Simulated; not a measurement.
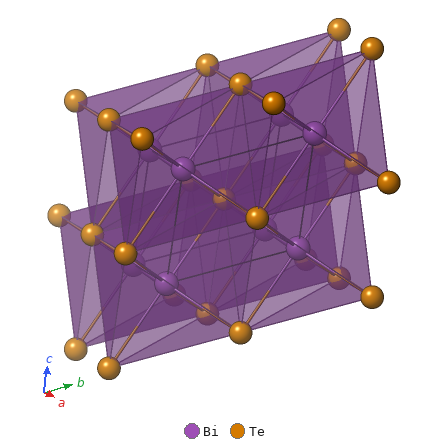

System: BiTe, space group Fm-3m (No. 225). The picture shows the cell.

The given structure:
```yaml
crystal:
  lattice:
    - [0.00000, 3.23327, 3.23327]
    - [3.23327, 0.00000, 3.23327]
    - [3.23327, 3.23327, 0.00000]
  atoms:
    - { symbol: Bi, position: [0.00000, 0.00000, 0.00000] }
    - { symbol: Te, position: [0.50000, 0.50000, 0.50000] }
```

Method: deformation of a crystal at fixed volume, lengths along the axis scaled against those across it, fractional coordinates fixed, by plane-wave density functional theory with PAW datasets, free energies less that of the undisturbed cell, pressure positive in compression; scalar-relativistic. Level: r2SCAN, no spin polarisation.

- wave cutoff: 500 eV
- k mesh: 18×18×18
- occupations: Gaussian
- smearing width: 0.15 eV
- k shift: (0, 0, 0) (mesh steps)
- start: relaxed
- path: trigonal
- axis direction: (0.5774, 0.5774, 0.5774) (Cartesian unit vector)

Describe the result: the energy change and pressure against relative axial ratio. The relative axial ratio takes the values 0.50, 0.71, 1.00, 2.00.

The energy change is 242 meV/atom at relative axial ratio 0.50 and 480 meV/atom at 2.00; the lowest computed point is at relative axial ratio 1.00 (0 meV/atom). The pressure goes from −5.393 GPa at relative axial ratio 0.50 to −4.658 GPa at 2.00, not monotonically, with a high of 0.061 GPa at 1.00.

```
axial ratio relative to the start  energy change (meV/atom)  pressure (GPa)
                             0.50                       242          -5.393
                             0.71                        56          -2.605
                             1.00                         0           0.061
                             2.00                       480          -4.658
```

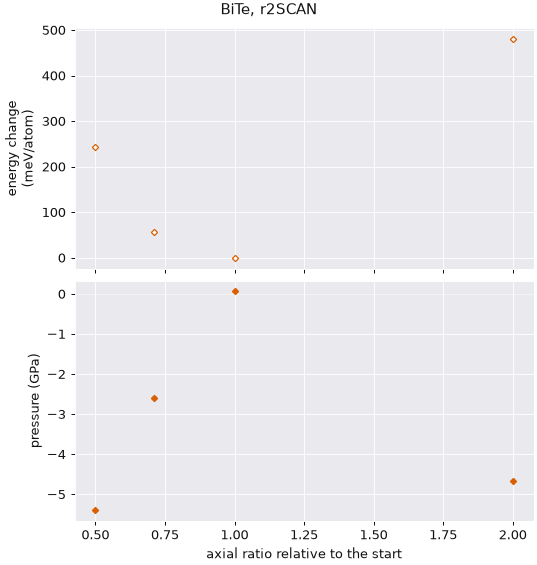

Run times: 4 of the runs behind this (r2SCAN single point; inputs of 2 atoms) took 52 s to 2.7 min of wall time each, on one thread of Intel Xeon at 2.5 GHz (Skylake/Cascade Lake). Launch command: `dft run input.yaml --threads 1 --pin off --max-ram 2560MiB --backend cpu --events-out ev --progress --plain --runs-dir out`. The hosts were shared, so the times are rough. The program was a development build.
